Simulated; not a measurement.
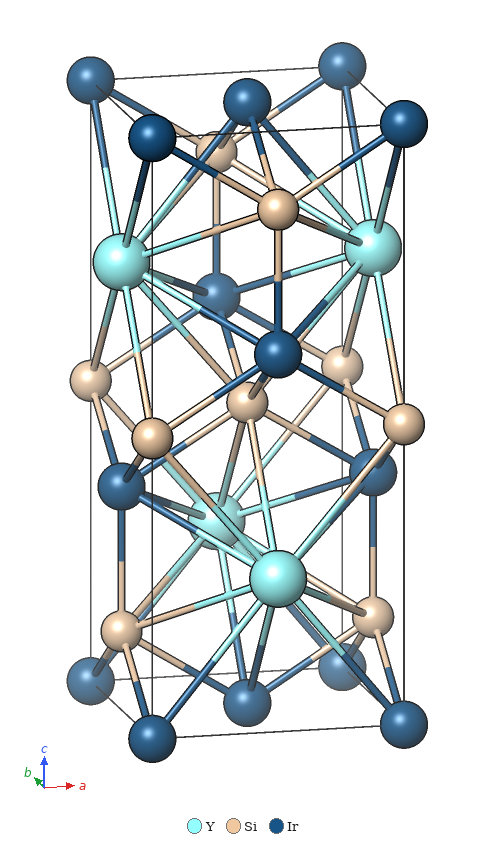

Crystal structure, ball-and-stick style, seen slightly off an axis. Atoms at the boundary of the conventional unit cell (the box) are drawn once for each face, edge or corner they touch.

YSi2Ir2, space group P4/nmm (No. 129), a = 4.133 Å, b = 4.133 Å, c = 9.847 Å, α = 90.00°, β = 90.00°, γ = 90.00°. Provenance: a measured structure from the Crystallography Open Database. Earlier steps of the study may have refined or changed the cell and positions. It was run through an electronic-structure code as a DFT input.

This one geometry was computed with an electronic-structure code (DFT, plane waves, PAW) at four levels of theory: PBE with spin-orbit coupling, LDA, r2SCAN and PBE.

Which level gives the highest pressure at this volume, and what does that say about its equilibrium volume?

Highest: PBE with spin-orbit coupling (-0.2 GPa) and PBE (0.0 GPa), which points to the largest equilibrium volume. Lowest, with the smallest volume: LDA (-8.7 GPa). Levels within 0.5 GPa of each other can't be told apart.

How does the band gap change with the level of theory?

All levels give a metal.

Collect the results in a table.

| level | cutoff (eV) | k-mesh of the run's cell | gap (eV) | pressure (GPa) |
| --- | --- | --- | --- | --- |
| PBE with spin-orbit coupling | 420 | 10×10×4 | metal | -0.2 |
| LDA | 420 | 10×10×4 | metal | -8.7 |
| r2SCAN | 500 | 10×10×4 | metal | -2.8 |
| PBE | 420 | 10×10×4 | metal | 0.0 |

Gaps are taken on the k-mesh, the band path or extra points of each run.

Wall time of the runs with 10 atoms in the input: PBE single point, 2.8 min; LDA single point, 2.9 min; r2SCAN single point, 3.9 min; PBE single point with spin-orbit coupling, 11 min. They ran on 2 threads of Arm Neoverse V1. Launch command: `dft run input.yaml --threads 2 --pin off --max-ram 5120MiB --backend cpu --events-out ev --progress --plain --runs-dir out`. The times give a sense of scale, and aren't a controlled comparison. The hosts were shared, and the program was a development build.
